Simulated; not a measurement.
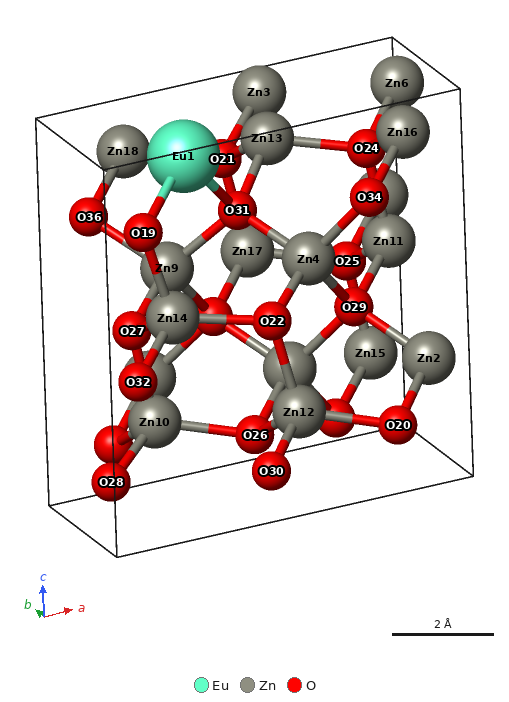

Fig. 1: The structure as given in the input (ball-and-stick view of the cell of the calculation, seen slightly off an axis; atoms are numbered from 1 in the order of the input). An atom can appear more than once, as a periodic image.

## What a change does: single-point calculation on EuZn17O18

System: EuZn17O18 (defect cell, 36 atoms in the cell, total charge +1).
Method of the first run: DFT PBE+U, scalar-relativistic, plane waves, PAW, Ueff = 6 eV on Eu f, spin-polarised.

The structure derives from a Materials Project entry. Text and figures count atoms from 1; the logs count them from 0 in places.

### The input, the first run
```yaml
crystal:
  lattice:
    - [4.9190812485, -2.8400328831, -5.2931776347]
    - [-4.9190812486, -2.840032883, -5.2931776347]
    - [1.0e-10, 5.680065766, -5.2931776347]
  atoms:
    - { symbol: Eu, position: [0.2746485989, 0.2746485989, 0.9413152656], spin: 6.0 }
    - { symbol: Zn, position: [0.9388701229, 0.2804535559, 0.2808091794] }
    - { symbol: Zn, position: [0.6141425127, 0.9388701229, 0.9471202226] }
    - { symbol: Zn, position: [0.6141425127, 0.2804535559, 0.6055367896] }
    - { symbol: Zn, position: [0.2804535559, 0.9388701229, 0.2808091794] }
    - { symbol: Zn, position: [0.9388701229, 0.6141425127, 0.9471202226] }
    - { symbol: Zn, position: [0.9452796163, 0.9452796163, 0.6119462829] }
    - { symbol: Zn, position: [0.6121590841, 0.6121590841, 0.2788257508] }
    - { symbol: Zn, position: [0.2804535559, 0.6141425127, 0.6055367896] }
    - { symbol: Zn, position: [0.2221585753, 0.5625582365, 0.2292249032] }
    - { symbol: Zn, position: [0.8897636582, 0.5566960766, 0.5564303249] }
    - { symbol: Zn, position: [0.5625582365, 0.2221585753, 0.2292249032] }
    - { symbol: Zn, position: [0.5625582365, 0.5625582365, 0.888825242] }
    - { symbol: Zn, position: [0.2185430351, 0.2185430351, 0.5440904717] }
    - { symbol: Zn, position: [0.8897636582, 0.8897636582, 0.2233627432] }
    - { symbol: Zn, position: [0.877423805, 0.2185430351, 0.8852097018] }
    - { symbol: Zn, position: [0.5566960766, 0.8897636582, 0.5564303249] }
    - { symbol: Zn, position: [0.2185430351, 0.877423805, 0.8852097018] }
    - { symbol: O, position: [0.127895613, 0.127895613, 0.7945622797] }
    - { symbol: O, position: [0.8223831439, 0.1524037701, 0.1492189043] }
    - { symbol: O, position: [0.4825522376, 0.8223831439, 0.8190704367] }
    - { symbol: O, position: [0.4825522376, 0.1524037701, 0.4890498106] }
    - { symbol: O, position: [0.1524037701, 0.8223831439, 0.1492189043] }
    - { symbol: O, position: [0.8223831439, 0.4825522376, 0.8190704367] }
    - { symbol: O, position: [0.8183126394, 0.8183126394, 0.484979306] }
    - { symbol: O, position: [0.4844145765, 0.4844145765, 0.1510812432] }
    - { symbol: O, position: [0.1524037701, 0.4825522376, 0.4890498106] }
    - { symbol: O, position: [0.0742412403, 0.452078148, 0.1187448147] }
    - { symbol: O, position: [0.7630025845, 0.4320538355, 0.4296692511] }
    - { symbol: O, position: [0.452078148, 0.0742412403, 0.1187448147] }
    - { symbol: O, position: [0.452078148, 0.452078148, 0.740907907] }
    - { symbol: O, position: [0.0925326031, 0.0925326031, 0.4209557887] }
    - { symbol: O, position: [0.7630025845, 0.7630025845, 0.0987205022] }
    - { symbol: O, position: [0.754289122, 0.0925326031, 0.7591992698] }
    - { symbol: O, position: [0.4320538355, 0.7630025845, 0.4296692511] }
    - { symbol: O, position: [0.0925326031, 0.754289122, 0.7591992698] }
  host:
    lattice:
      - [3.279387499, 0.0, 0.0]
      - [-1.6396937495, 2.840032883, 0.0]
      - [0.0, 0.0, 5.2931776347]
    atoms:
      - { symbol: Zn, position: [0.6666666667, 0.3333333333, 0.5006021952] }
      - { symbol: Zn, position: [0.3333333333, 0.6666666667, 0.0006021952] }
      - { symbol: O, position: [0.6666666667, 0.3333333333, 0.8797078048] }
      - { symbol: O, position: [0.3333333333, 0.6666666667, 0.3797078048] }
total_charge: 1
basis:
  ecutwfc: 420
  xc_grid: 2
kpoints:
  mp_grid: { grid: [1, 1, 1], shift: [0.0, 0.0, 0.0] }
hamiltonian:
  xc: pbe
  hubbard: { sites: [{ species: Eu, l: f, u_eff: 6.0 }] }
scf:
  occupations: { method: gaussian, width: 0.02 }
output:
  forces: true
  stress: false
  eigenvalues: true
  populations: true
  hubbard: { sites: [{ species: Eu, l: f }] }
magnetization:
  spin_polarized: true
```

Launched with:
```bash
dft run input.yaml --threads 8 --pin off --max-ram 16384MiB --backend cpu --events-out ev --progress --plain --runs-dir out
```

Hardware: 8 threads of Intel Xeon @ 2.50GHz (Skylake/Cascade Lake), 189 GiB of memory available, shared host.

### Output, shortened to warnings, some set-up lines, iterations and results (the first run)
```
Basis set: ecut = 420 eV, 8645 PW (Γ), exchange–correlation on 108×108×108 points (8 copies of the dense FFT grid, shifted against one another)
Symmetry: 6 space group operations
k-points: 1
Initial density: superposition of atomic densities (chi_scale 0.1, normalization cell, long waves kept (reshape's long-wave potential 0.34 eV rms))
[...]
SCF iter   1: F=—  HF=-75427.030017 eV  |F-HF|=—  |Δ(HF+E_count)|=         —  Δρ=9.93e-2 (↑9.01e-2 ↓9.93e-2)  dr2=3.48e1  dr2_m=2.36e1  M=6.000 μB ∫|m|=6.623 μB  β_m=1.00  …
SCF iter   2: F=—  HF=-75412.933655 eV  |F-HF|=—  |Δ(HF+E_count)|=    1.41e1  Δρ=3.32e-2 (↑3.32e-2 ↓3.24e-2)  dr2=1.09e1  dr2_m=6.73e-1  M=6.063 μB ∫|m|=7.008 μB  β_m=1.00  …
SCF iter   3: F=—  HF=-75412.143897 eV  |F-HF|=—  |Δ(HF+E_count)|=   7.90e-1  Δρ=1.80e-2 (↑1.80e-2 ↓8.71e-3)  dr2=3.26e0  dr2_m=2.50e-1  M=6.000 μB ∫|m|=6.409 μB  β_m=0.30  …
SCF iter   4: F=—  HF=-75414.999706 eV  |F-HF|=—  |Δ(HF+E_count)|=    2.86e0  Δρ=1.17e-2 (↑1.17e-2 ↓6.38e-3)  dr2=1.49e0  dr2_m=1.28e-1  M=6.000 μB ∫|m|=6.407 μB  β_m=0.30  …
SCF iter   5: F=—  HF=-75418.230804 eV  |F-HF|=—  |Δ(HF+E_count)|=    3.23e0  Δρ=3.84e-2 (↑3.84e-2 ↓6.82e-3)  dr2=9.12e0  dr2_m=1.22e0  M=6.533 μB ∫|m|=7.640 μB  β_m=1.00  …
[... 93 lines ...]
SCF iter   2: F=—  HF=-75418.523044 eV  |F-HF|=—  |Δ(HF+E_count)|=   7.79e-5  Δρ=1.01e-4 (↑1.01e-4 ↓1.51e-5)  dr2=5.52e-5  dr2_m=1.01e-5  M=6.024 μB ∫|m|=6.380 μB  …
SCF iter   3: F=—  HF=-75418.523122 eV  |F-HF|=—  |Δ(HF+E_count)|=   7.82e-5  Δρ=6.14e-5 (↑6.14e-5 ↓5.24e-6)  dr2=2.04e-5  dr2_m=3.71e-6  M=6.023 μB ∫|m|=6.379 μB  …
SCF iter   4: F=—  HF=-75418.523122 eV  |F-HF|=—  |Δ(HF+E_count)|=   3.58e-7  Δρ=8.76e-6 (↑8.76e-6 ↓4.94e-7)  dr2=4.30e-7  dr2_m=7.67e-8  M=6.022 μB ∫|m|=6.378 μB  …
SCF iter   5: F=—  HF=-75418.523122 eV  |F-HF|=—  |Δ(HF+E_count)|=   5.50e-9  Δρ=4.81e-6 (↑4.81e-6 ↓3.28e-7)  dr2=1.36e-7  dr2_m=2.34e-8  M=6.022 μB ∫|m|=6.378 μB  …
SCF iter   6: F=-75418.523122 eV  HF=-75418.523122 eV  |F-HF|=4.38e-9  |Δ(HF+E_count)|=   2.01e-9  Δρ=9.93e-7 (↑9.93e-7 ↓7.53e-8)  dr2=5.70e-9  dr2_m=9.86e-10  M=6.022 μB …
an SCF along what the orbitals of the run's state read of its open shells (or to have them read: on a GPU, or by another smearing), with 4 of the crystal's symmetry operations given up, reached no lower state that the run goes on to. This is no proof of a minimum
SCF converged after 86 iterations
Magnetization: 6.0223 μB (167.0111 up, 160.9889 down)
Absolute magnetization: 6.3785 μB (∫|ρ↑−ρ↓|, with the PAW one-centre terms)
Spin contamination: 0.0770 ħ² per cell (⟨S²⟩ above its minimum at these occupations)
Per-site moments (μB) at R_I (Å): [(5.942262406611822, 0.9473395335561288), (-0.0016882884915068526, 0.8076015262448469), (-0.001688288491506627, 0.8076015262448467), (-0.0016882884915067496, 0.807601526244847), (-0.001688288491506428, 0.8076015262448469), (-0.0016882884915070313, …
Free energy (F): -75418.523122 eV
Harris-Foulkes:  -75418.523122 eV  (|F-HF|=4.06e-8)
Internal energy: -75418.520620 eV  (E = F + TS)
E sigma→0 (E₀):  -75418.521871 eV
Entropy (-TS):   -0.002502 eV (-0.069 meV/atom)
Fermi energy:    7.502050 eV
--- Per-component energies (eV) ---
  E_band       = 542.641081
  E_kinetic    = 5732.210334
  E_local      = -36224.910052  (includes V_loc(G=0)·N_el)
  E_nonlocal   = 11824.800662
  E_hartree    = 14844.910756
  E_xc         = -3820.178564
  E_vxc        = -2759.883526  (∫ρ·V_xc dr)
[...]
```

For the second run the input was changed thus:
```diff
-    - { symbol: O, position: [0.127895613, 0.127895613, 0.7945622797] }
+    - { symbol: O, position: [0.1341930275, 0.1341930275, 0.8008596941] }
-    - { symbol: O, position: [0.0742412403, 0.452078148, 0.1187448147] }
+    - { symbol: O, position: [0.0829675768, 0.4443523342, 0.1110190008] }
-    - { symbol: O, position: [0.452078148, 0.0742412403, 0.1187448147] }
-    - { symbol: O, position: [0.452078148, 0.452078148, 0.740907907] }
+    - { symbol: O, position: [0.4443523342, 0.0829675768, 0.1110190008] }
+    - { symbol: O, position: [0.4443523342, 0.4443523342, 0.7496342435] }
-total_charge: 1
```

Predict how the results change.

The total energies belong to different systems, so their difference says nothing on which is more stable or more accurate. The gap on the mesh goes from 0.06 to 0.18 eV. The net moment of the cell goes from 6.02 to 7.00 μB. The largest force goes from 1.611 to 0.238 eV/Å. A charged cell is computed with a uniform neutralising background, so its energy and pressure depend on the cell and aren't those of a real crystal.

### Output, shortened to warnings, some set-up lines, iterations and results (the second run)
```
Basis set: ecut = 420 eV, 8645 PW (Γ), exchange–correlation on 108×108×108 points (8 copies of the dense FFT grid, shifted against one another)
Symmetry: 6 space group operations
k-points: 1
Initial density: superposition of atomic densities (chi_scale 0.1, normalization cell, long waves kept (reshape's long-wave potential 0.40 eV rms))
[...]
SCF iter   1: F=—  HF=-75416.454976 eV  |F-HF|=—  |Δ(HF+E_count)|=         —  Δρ=1.10e-1 (↑1.10e-1 ↓9.66e-2)  dr2=2.62e1  dr2_m=3.31e1  M=7.000 μB ∫|m|=7.288 μB  β_m=1.00  …
SCF iter   2: F=—  HF=-75403.097247 eV  |F-HF|=—  |Δ(HF+E_count)|=    1.34e1  Δρ=5.57e-2 (↑5.57e-2 ↓2.79e-2)  dr2=2.63e1  dr2_m=1.86e0  M=5.503 μB ∫|m|=5.898 μB  β_m=0.30  …
SCF iter   3: F=—  HF=-75407.963639 eV  |F-HF|=—  |Δ(HF+E_count)|=    4.87e0  Δρ=4.46e-2 (↑4.46e-2 ↓1.90e-2)  dr2=1.02e1  dr2_m=1.95e0  M=7.000 μB ∫|m|=7.223 μB  β_m=1.00  …
SCF iter   4: F=—  HF=-75409.326648 eV  |F-HF|=—  |Δ(HF+E_count)|=    1.36e0  Δρ=3.17e-2 (↑3.17e-2 ↓8.09e-3)  dr2=6.11e0  dr2_m=8.00e-1  M=7.000 μB ∫|m|=7.187 μB  β_m=1.00  …
SCF iter   5: F=—  HF=-75409.348467 eV  |F-HF|=—  |Δ(HF+E_count)|=   2.18e-2  Δρ=4.94e-3 (↑4.94e-3 ↓3.49e-3)  dr2=2.87e-1  dr2_m=1.93e-2  M=7.000 μB ∫|m|=7.172 μB  β_m=1.00  …
[... 35 lines ...]
SCF iter   5: F=-75410.826753 eV  HF=-75410.826753 eV  |F-HF|=1.69e-8  |Δ(HF+E_count)|=   4.23e-8  Δρ=2.00e-6 (↑2.00e-6 ↓1.00e-7)  dr2=2.36e-8  dr2_m=4.25e-9  M=7.000 μB …
SCF iter   1: F=—  HF=-75410.826753 eV  |F-HF|=—  |Δ(HF+E_count)|=         —  Δρ=2.00e-6 (↑2.00e-6 ↓3.94e-7)  dr2=2.58e-8  dr2_m=4.11e-9  M=7.000 μB ∫|m|=7.239 μB  …
SCF iter   2: F=—  HF=-75410.826650 eV  |F-HF|=—  |Δ(HF+E_count)|=   1.02e-4  Δρ=2.80e-5 (↑2.80e-5 ↓1.30e-5)  dr2=6.99e-6  dr2_m=6.20e-7  M=7.000 μB ∫|m|=7.239 μB  …
SCF iter   3: F=—  HF=-75410.826752 eV  |F-HF|=—  |Δ(HF+E_count)|=   1.02e-4  Δρ=4.95e-6 (↑4.95e-6 ↓2.02e-6)  dr2=2.05e-7  dr2_m=1.85e-8  M=7.000 μB ∫|m|=7.239 μB  …
SCF iter   4: F=-75410.826753 eV  HF=-75410.826753 eV  |F-HF|=1.22e-9  |Δ(HF+E_count)|=   3.14e-7  Δρ=5.20e-7 (↑5.20e-7 ↓1.23e-7)  dr2=1.92e-9  dr2_m=3.21e-10  M=7.000 μB …
an SCF along what the orbitals of the run's state read of its open shells (or to have them read: on a GPU, or by another smearing), with 3 of the crystal's symmetry operations given up, reached no lower state that the run goes on to. This is no proof of a minimum
SCF converged after 30 iterations
Magnetization: 7.0000 μB (168.0000 up, 161.0000 down)
Absolute magnetization: 7.2308 μB (∫|ρ↑−ρ↓|, with the PAW one-centre terms)
Spin contamination: 0.0254 ħ² per cell (⟨S²⟩ above its minimum at these occupations)
Per-site moments (μB) at R_I (Å): [(5.965557100282044, 0.9060895336525806), (0.002827580349336856, 0.8110598925091176), (0.0028275803493369614, 0.8110598925091177), (0.002827580349337075, 0.8110598925091174), (0.0028275803493370212, 0.8110598925091174), (0.002827580349336673, 0.8110598925091177), …
Free energy (F): -75410.826753 eV
Harris-Foulkes:  -75410.826753 eV  (|F-HF|=1.69e-8)
Internal energy: -75410.826753 eV  (E = F + TS)
E sigma→0 (E₀):  -75410.826753 eV
Fermi energy:    8.201745 eV
--- Per-component energies (eV) ---
  E_band       = 548.716319
  E_kinetic    = 5748.293028
  E_local      = -36228.545572  (includes V_loc(G=0)·N_el)
  E_nonlocal   = 11831.406566
  E_hartree    = 14847.101580
  E_xc         = -3831.296332
  E_vxc        = -2774.421646  (∫ρ·V_xc dr)
  E_hubbard    = 0.778910  (on-site DFT+U / exact-exchange correction)
[...]
```

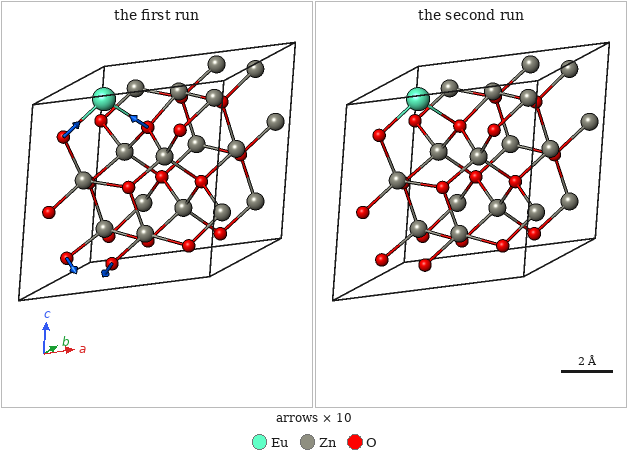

Fig. 2: The two input geometries at one scale (ball-and-stick view of the cell of the calculation, seen slightly off an axis). The blue arrows on the first give the shifts of the atoms relative to the cell, magnified 10 times. The largest moves, 0.10 Å, are those of O atoms. Zn and Eu stay in place. The cell doesn't change. Among the contacts that change: Eu–O 2.330 → 2.230 Å, Eu–O 2.297 → 2.197 Å, O–Zn 1.964 → 1.992 Å.

### The two runs side by side

```csv
quantity,the first run,the second run
outcome,converged,converged
free energy per atom (eV),−2094.9590,−2094.7452
gap on the mesh (eV),0.06,0.18
net moment of the cell (μB),6.02,7.00
absolute moment of the cell (μB),6.38,7.23
largest force (eV/Å),1.611,0.238
irreducible k-points,1,1
plane waves at Γ,8645,8645
wall time (shared host),2.2 min,1.8 min
```

For both runs: The k-point mesh is coarse (a preliminary or cheap run), so energies and forces are approximate. The electronic state found may not be the lowest one. Warnings: no lower state was ruled out. The mesh needn't hold the band edges, so the true gap of this method can differ. DFT+U on an f shell has many self-consistent states, and spin–orbit coupling is left out here. For the first run: The cell is charged and computed with a neutralising background, so its energy and pressure depend on the cell and aren't those of a real crystal.
